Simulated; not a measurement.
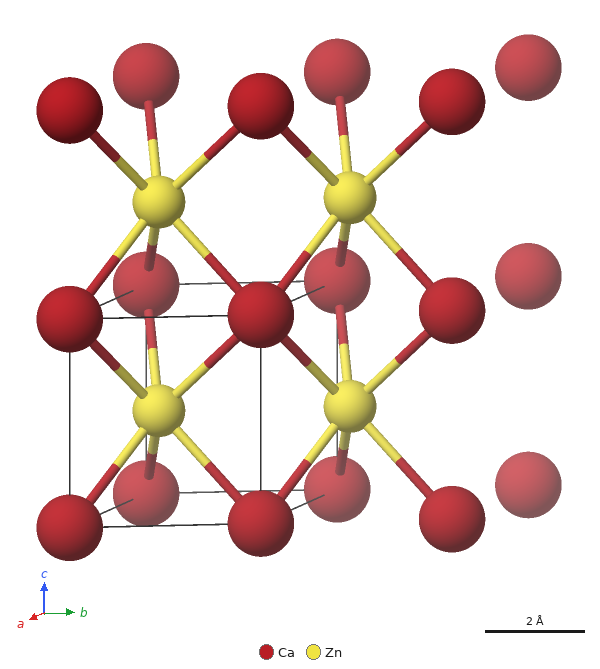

The starting point is a symmetric starting cell of CaZn. A ball-and-stick model of the cell of the calculation, repeated 1 × 2 × 2 with one cell outlined, seen slightly off an axis.

Computed with DFT PBE, scalar-relativistic, plane waves, PAW. Settings: plane-wave cutoff 420 eV; k-point mesh 12 × 12 × 10; occupations gaussian; smearing width 0.1 eV; no spin polarisation.

Now this is done to it. The cell is strained by −2.4 % along c and +0.6 % across it (volume −1.2 %), the atoms keeping their fractional coordinates. No relaxation follows. The starting cell wasn't computed here and needn't be at equilibrium, so the pressure needn't be due to the change alone.

What is the effect?

Answer. The pressure is 0.1 GPa (not all of it need come from the change, since the unchanged cell can be under pressure at this level too). All forces vanish by symmetry. Among the bonded contacts that change: Ca–Zn 3.131 → 3.106 Å. The space group stays P-6m2 (No. 187).

Drawn alike, the variant:

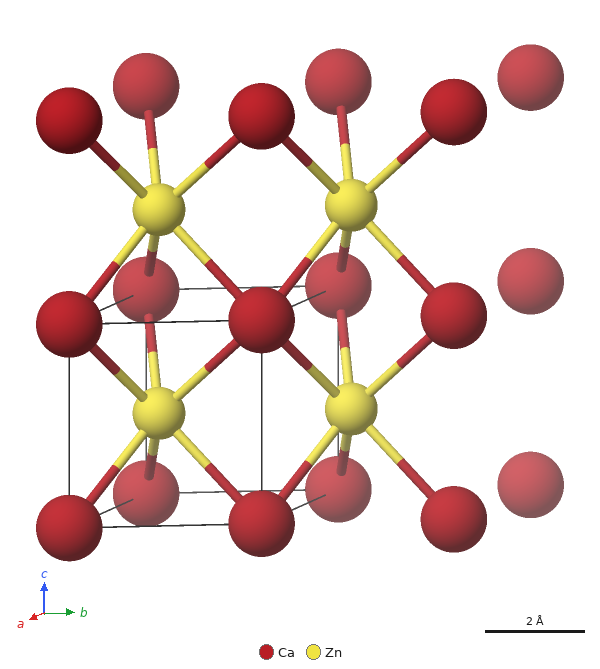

The PBE single point behind this (2 atoms in its input) took 9.1 s on one thread (processor not recorded). The program was a development build.
